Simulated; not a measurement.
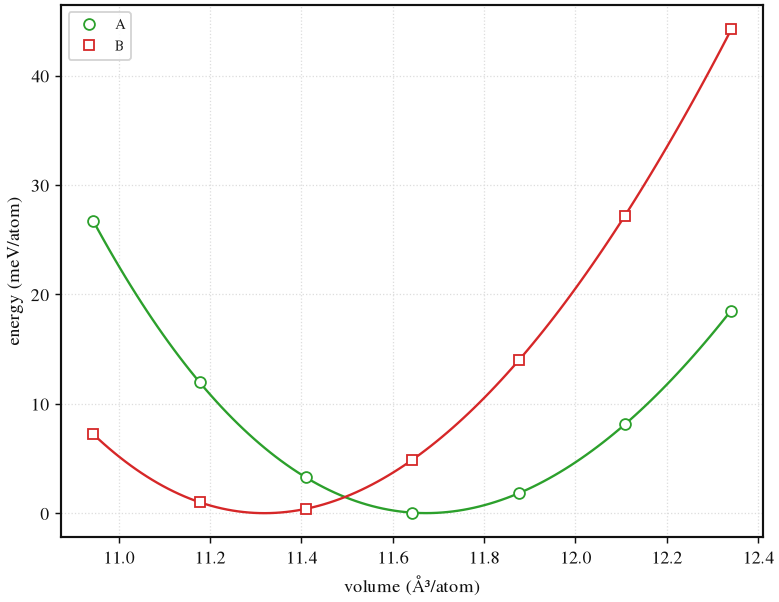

The figure compares two calculations of the energy against volume, each curve from its own zero. The first is for BP, space group P6_3mc (No. 186).

The cell holds 4 atoms.

Computed with an electronic-structure code: plane-wave DFT, no spin polarisation; energies at scaled volumes of the given cell, shape and fractions fixed, counted from the fit's minimum, third-order Birch-Murnaghan fit. Level: r2SCAN.

- k mesh: 10×10×5
- occupations: Fermi–Dirac
- smearing width: 0.05 eV
- potentials: built-in PAW
- wave cutoff: 500 eV
- density cutoff: 2000 eV

In the second, the level changes from r2SCAN to LDA. The second calculation uses wave cutoff 420.0 eV.

Question: Which of A and B is the second calculation, and what did the change do?

Answer: B. The equilibrium volume falls from 11.67 to 11.32 Å³/atom (−3.0 %) and the bulk modulus rises from 170 to 177 GPa (+4.1 %).

For both, limits of the calculation: the atomic fractions, and in a volume scan the shape, are frozen while scaling, which makes layered, chain and framework solids too stiff.

V0 and the bulk modulus come from third-order Birch–Murnaghan fits.

Wall time of the runs with 4 atoms in the input: LDA single point (7 runs), 1.5 to 2.2 s each; r2SCAN single point (7 runs), 2.9 to 3.4 s each; LDA equation of state, 11 s; r2SCAN equation of state, 22 s. They ran on one thread of Intel Xeon at 2.3 GHz. This isn't a like-for-like benchmark. The hosts were shared, so the times are rough. The program was a development build.
